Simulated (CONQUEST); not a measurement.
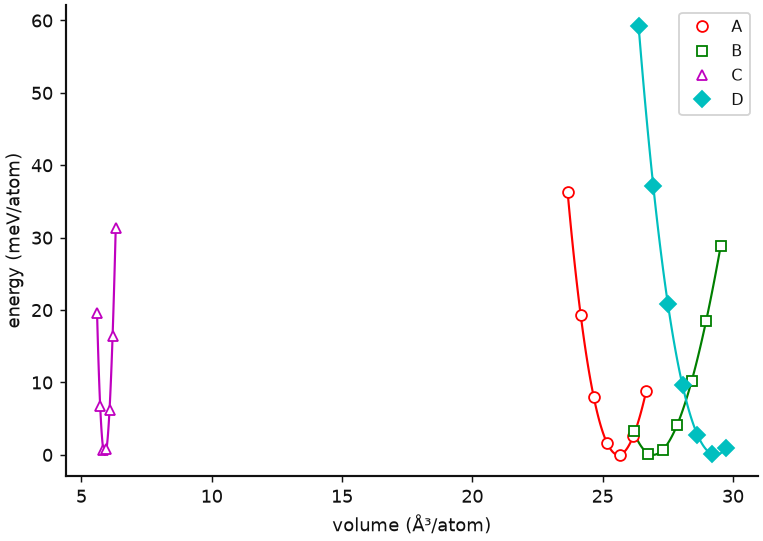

The figure shows the energy against volume, with one curve for each compound, for BN, CuI, HgSe and InP (all in space group F-43m (No. 216)). The labels are replaced by letters.

Method: DFT in numerical atomic orbitals with pseudopotentials, no spin polarisation; energies at scaled volumes of the given cell, shape and fractions fixed, counted from the fit's minimum, third-order Birch-Murnaghan fit (CONQUEST 1.3). Level: PBEsol.

| setting | value |
| --- | --- |
| occupations | Fermi–Dirac |
| smearing width | 0.05 eV |
| potentials | PseudoDojo NC PBEsol |

Which letter stands for which compound?

A: InP; B: CuI; C: BN; D: HgSe.

Note: spin-orbit coupling left out, heavy elements (HgSe).

Cost: 4 timed runs behind this (PBEsol equation of state) needed 5.3 to 21 min of wall time each, on one thread of various AMD EPYC and Intel Xeon processors. The hosts were shared with other jobs.
